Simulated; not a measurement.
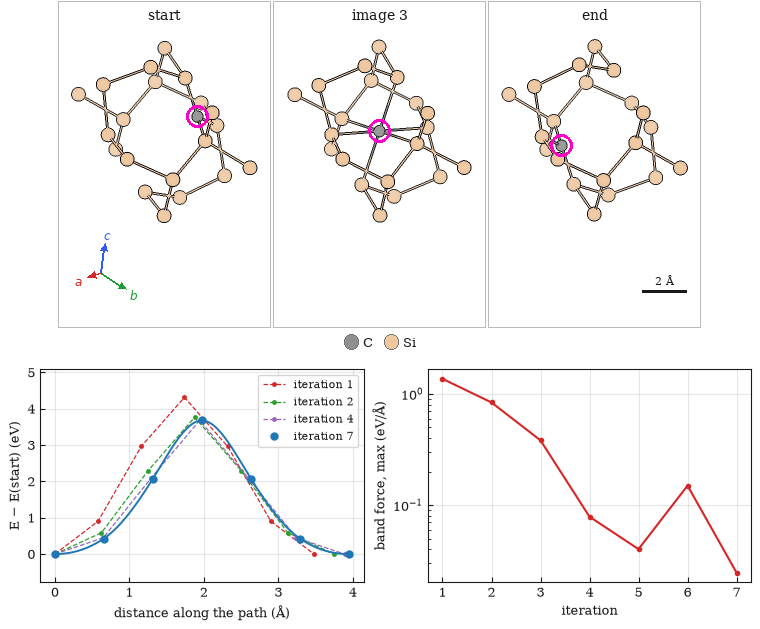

A nudged-elastic-band calculation for a defect cell of composition Si30C (31 atoms in the cell). Images are numbered from 0 (start) to 6 (end). The plot follows the band through its iterations. Style: ball-and-stick. Shown: the atoms within 4.7 Å of the middle of the path, slightly off an axis. The moving atom is ringed, with any periodic copies. Bonds to atoms that aren't drawn are left out.

Level of theory: DFT PBE, scalar-relativistic, plane waves, PAW. Set-up: plane-wave cutoff 420 eV; k-point mesh 2 × 2 × 2; Gaussian smearing 0.02 eV; 5 movable images; climbing image.

How did the profile develop, and is the result final?

Answer. The run is converged, with reservations. The band converged in 7 iterations. The largest component of the band force went from 1.4 to 0.025 eV/Å. The climbing image converged on the top of the path. Its curvatures weren't checked. The first iteration put the highest image at 4.31 eV. The two ends have the same energy, and the highest point, image 3, lies 3.68 eV above the start.

Cost: 8.9 min on 4 threads of Intel(R) Xeon(R) Processor @ 2.50GHz (Skylake/Cascade Lake) (shared host), peak memory 2.8 GiB.
